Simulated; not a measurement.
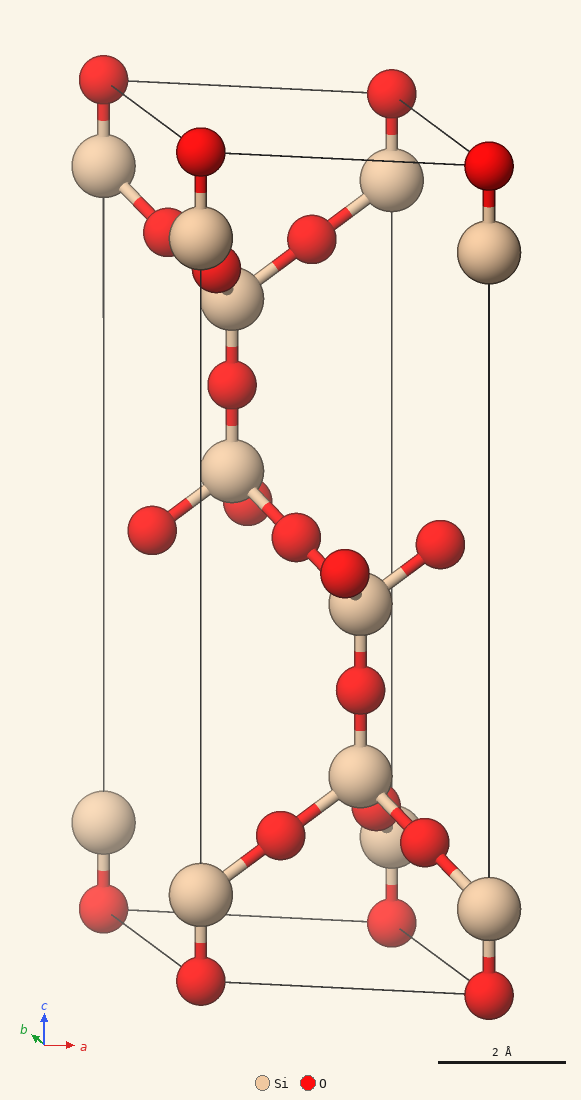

The image is a ball-and-stick drawing of a crystal, viewed slightly off an axis. Lines trace the edges of the conventional unit cell.

Bond cut-offs: O–Si up to 2.05 Å (cut-off distances).

The composition is SiO2.

### What lies around O?

Two Si in a linear arrangement at about 1.4 to 1.6 Å.

### What does the coordination shell of Si look like?

Four O at about 1.4 to 1.6 Å.

### Describe the bonded network.

The bonds build a three-dimensional framework.

The structure comes from a structure as deposited in the Crystallography Open Database. The cell was then strained or its atoms displaced on purpose. The program was used for an electronic-structure calculation on it.

At this level of theory the cell isn't at rest (compressed, at 41 GPa and force components up to 9.7 eV/Å), so its distances can differ from those at equilibrium, the more so the softer the solid.

Cost: the PBE single point behind this (6 atoms in its input) needed 1.8 s of wall time on one thread (processor not recorded). Command: `dft run input.yaml --threads 1 --pin off --max-ram 1331MiB --backend cpu --events-out ev --progress --plain --runs-dir out`. The program was a development build.
